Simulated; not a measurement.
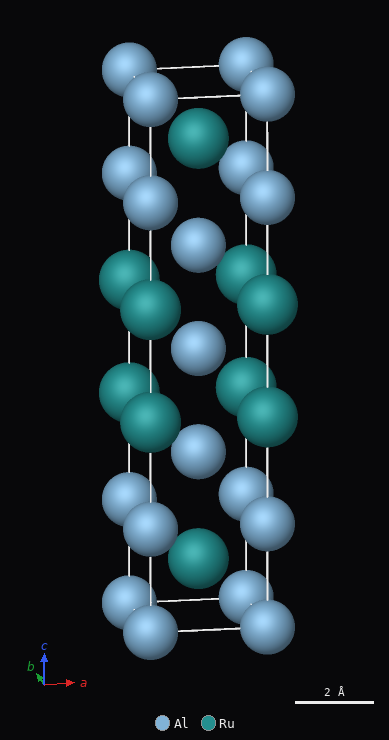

Crystal structure, spheres-only style, seen slightly off an axis. Atoms at the boundary of the conventional unit cell (the box) are drawn once for each face, edge or corner they touch. Cell: a = 3.07 Å, b = 3.07 Å, c = 14.25 Å, α = 90.00°, β = 90.00°, γ = 90.00°.

The model was built from a structure listed in the Materials Project. Earlier steps of the study may have refined or changed the cell and positions. It was run through an electronic-structure code as a DFT input.

### Explain the picture.

Composition: Al3Ru2. Its lattice is body-centred tetragonal, its space group I4/mmm (No. 139). One cell contains 6 Al, 4 Ru, 10 atoms in all.

Computed with an electronic-structure code, DFT PBEsol, scalar-relativistic, plane waves, PAW. Settings: a kinetic-energy cutoff of 420 eV, k-points about 0.18 Å⁻¹ apart, Gaussian smearing of 0.1 eV, no spin polarisation.

### Metal or not?

No gap: in this calculation bands cross the Fermi level.

### What are the atomic charges by Bader's partition?

Al +1.73 to +1.81 e; Ru -2.63 e.

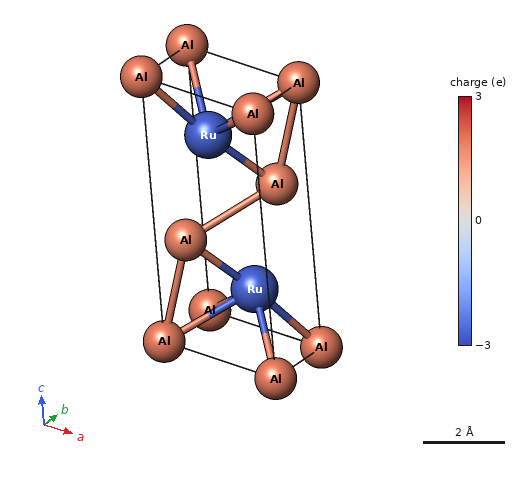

The atoms coloured by those charges. The run's cell of 5 atoms is drawn in a reduced setting, so axes and origin can differ from the first picture.

### Is this the optimised geometry for these settings?

Yes. All forces vanish to within 0.01 eV/Å. The pressure is 0.0 GPa, close to zero.

Timing: a run of the PBEsol single point behind this (5 atoms in its input) needed 85 s of wall time on one thread of Intel Xeon 6975P-C (Granite Rapids), with a peak memory of 1.4 GiB. Launch command: `dft run input.yaml --threads 1 --pin off --max-ram 2560MiB --backend cpu --events-out ev --progress --plain --runs-dir out`. The host was shared, and the program was a development build.
